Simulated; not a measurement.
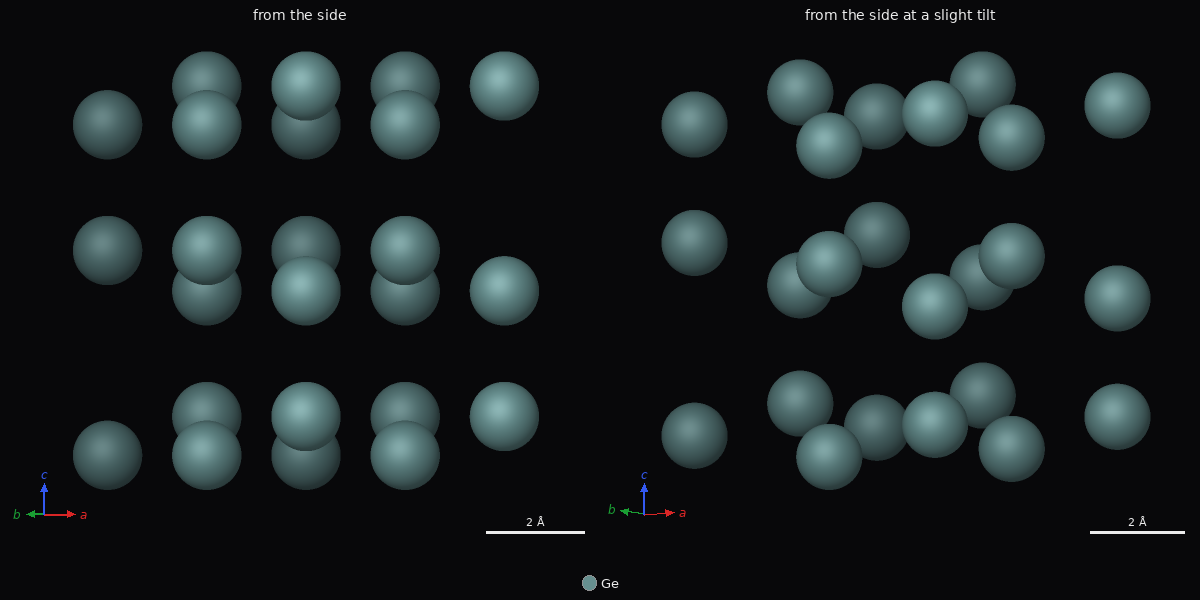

A spheres-only picture of a periodic slab, seen from the side and from the side at a slight tilt. The surface normal points up in side views; the vacuum is left out. 2×2 cells are drawn in the plane, with atoms at the edges repeated.

The cell holds 6 Ge. The slab was cut from bulk Ge (P6_3/mmc).

How thick is it?

About 8 Å from the lowest to the highest atom.

Give the sequence of planes from the top.

Six planes: Ge / Ge / Ge / Ge / Ge / Ge.

Along which plane was the crystal cut?

(0 0 1).

Calculation details: DFT PBE, scalar-relativistic, plane waves, PAW; wavefunction cutoff 420 eV, k-mesh 9×9×1, Gaussian smearing of 0.1 eV, no spin polarisation.

Give the work function of each face.

4.54 eV on both faces.

The structure comes from a structure listed in the Materials Project, from which, or from its relaxed cell, a slab was cut. The atoms were relaxed in a fixed cell with DFT PBE, scalar-relativistic, plane waves, PAW.

Run time: the PBE relaxation behind this (6 atoms in its input) took 2.5 min (wall time) on one thread of Intel Xeon at 2.5 GHz (Skylake/Cascade Lake), with a peak memory of 0.56 GiB. The host was shared with other jobs. The program was a development build.
